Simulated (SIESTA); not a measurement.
**Energy of Sb along an even scaling of the cell**

System: Sb (4 atoms in the cell).
Method: Kohn-Sham DFT of a periodic cell, PBEsol, PseudoDojo 0.4 standard, converted to PSML, no spin polarisation (SIESTA 5.4.2).

The 7 runs differ only in the geometry, by an even scaling of the cell at fixed fractional positions. The structure derives from a Materials Project entry.

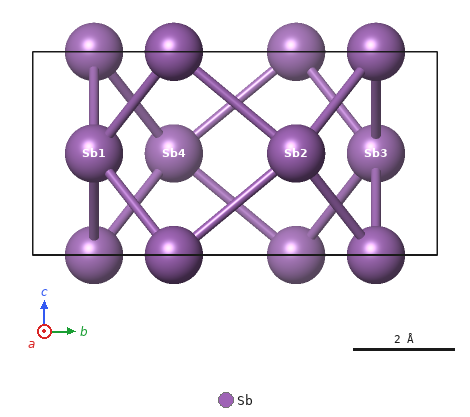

Figure 1. The structure of run 4 (ball-and-stick view of the cell 2 times as large as that of the calculation, set on its symmetry axes, along the a axis; atoms are numbered from 1 in the order of the input). An atom can appear more than once, as a periodic image.

## Input of run 4
```
SystemName                      Sb
SystemLabel                     Sb
NumberOfSpecies                 1
NumberOfAtoms                   4
%block ChemicalSpeciesLabel
  1  51 Sb
%endblock ChemicalSpeciesLabel

LatticeConstant                 1.0 Ang
%block LatticeVectors
    -4.0300106443     4.0300106443     2.0254867038
     4.0300106443    -4.0300106443     2.0254867038
     4.0300106443     4.0300106443    -2.0254867038
%endblock LatticeVectors
AtomicCoordinatesFormat         Fractional
%block AtomicCoordinatesAndAtomicSpecies
     0.6512630600     0.1512630600     0.8025261200  1  Sb
     0.1512630600     0.3487369400     0.5000000000  1  Sb
     0.3487369400     0.8487369400     0.1974738800  1  Sb
     0.8487369400     0.6512630600     0.5000000000  1  Sb
%endblock AtomicCoordinatesAndAtomicSpecies

%block kgrid.MonkhorstPack
    7   0   0  0.0
    0   7   0  0.0
    0   0   7  0.0
%endblock kgrid.MonkhorstPack
XC.Functional                   GGA
XC.Authors                      PBEsol
PAO.BasisSize                   DZP
PAO.EnergyShift                 0.003 Ry
Mesh.Cutoff                     500 Ry
OccupationFunction              FD
ElectronicTemperature           0.05 eV
MaxSCFIterations                120
SCF.MustConverge                false
SCF.Mixer.Method                Pulay
SCF.Mixer.Weight                0.25
SCF.Mixer.History               8
SCF.DM.Tolerance                5.0e-05
SCF.H.Tolerance                 1.0e-03 eV
WriteForces                     true
Charge.Mulliken                 end
%block PAO.Basis
  Sb 4
  n=5 0 2
    5.972 0.000
  n=5 1 2
    7.842 0.000
  n=4 2 2
    3.490 0.000
  n=5 2 1
    7.842
%endblock PAO.Basis
```

Command:
```bash
siesta Sb.fdf > Sb.out 2>&1
```

Run 3 differs from it as follows:
```diff
-    -4.0300106443     4.0300106443     2.0254867038
-     4.0300106443    -4.0300106443     2.0254867038
-     4.0300106443     4.0300106443    -2.0254867038
+    -4.0029627780     4.0029627780     2.0118924237
+     4.0029627780    -4.0029627780     2.0118924237
+     4.0029627780     4.0029627780    -2.0118924237
```

## Results, with one run withheld

| run | volume per atom (Å³) | free energy per atom, from the lowest run given (meV) | pressure (GPa) |
| --- | --- | --- | --- |
| 1 | 30.922 | 33.64 | 4.71 |
| 2 | 31.580 | 17.35 | 3.25 |
| 3 | 32.238 | ? | ? |
| 4 | 32.896 | 1.03 | 0.80 |
| 5 | 33.554 | 0.00 | −0.27 |
| 6 | 34.212 | 3.09 | −1.21 |
| 7 | 34.870 | 9.85 | −2.06 |

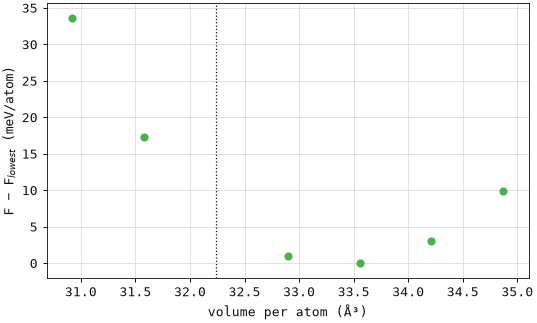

Figure 2. Free energy per atom of the runs given; the dotted line marks run 3.

Estimate the energy of run 3 from the others.

A cubic polynomial in V^(−2/3) (the Birch–Murnaghan form), fitted to the 6 runs given, misses them by at most 0.02 meV per atom. With x = V^(−2/3) − 0.09728 Å⁻², it reads F = 0.75849 + 2177.3 x + 1.3195e+06 x² + 1.751e+06 x³ (meV per atom). At run 3 it gives 6.66 meV per atom, and the run itself gives 6.68. The slope of the fit gives a pressure −dF/dV of 1.96 GPa there, and the run prints 1.98 GPa. The fit has its minimum at 33.383 Å³ per atom, where V d²F/dV² gives 52.2 GPa. Cell shape and fractional positions are held, so this is the stiffness under even scaling; the relaxed bulk modulus wasn't computed.

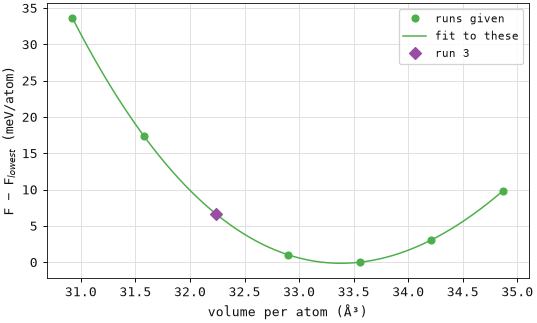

Figure 3. The fit and the withheld run.

## Some lines of the output (run 3)
```
[...]
outcell: Cell volume (Ang**3)        :    128.9519
stepf: Fermi-Dirac step function
siesta: Etot    =     -9878.572033
siesta: FreeEng =     -9878.595482
        iscf     Eharris(eV)        E_KS(eV)     FreeEng(eV)     dDmax    Ef(eV) dHmax(eV)
siesta: E_KS(eV) =            -9878.6582
siesta: E_KS - E_eggbox =     -9878.6582
siesta: Etot    =     -9878.658194
siesta: FreeEng =     -9878.681960
siesta:         Fermi =      -4.174369
siesta: Cell volume =        128.951931 Ang**3
    Orbital volume contribution        =           4.480160 eV
```

Notes: Points of doubt noted for this run: mulliken charges of long orbitals. With a small basis of atomic orbitals these values can differ much from converged plane-wave results.

Cost: 7 timed runs behind this (PBEsol single point; inputs of 4 atoms) needed 69 to 89 s of wall time each (median 75 s), on one thread of Arm Neoverse V2. Launch command of the longest: `siesta < Sb.fdf > Sb.out 2>&1`. The hosts were shared with other jobs.
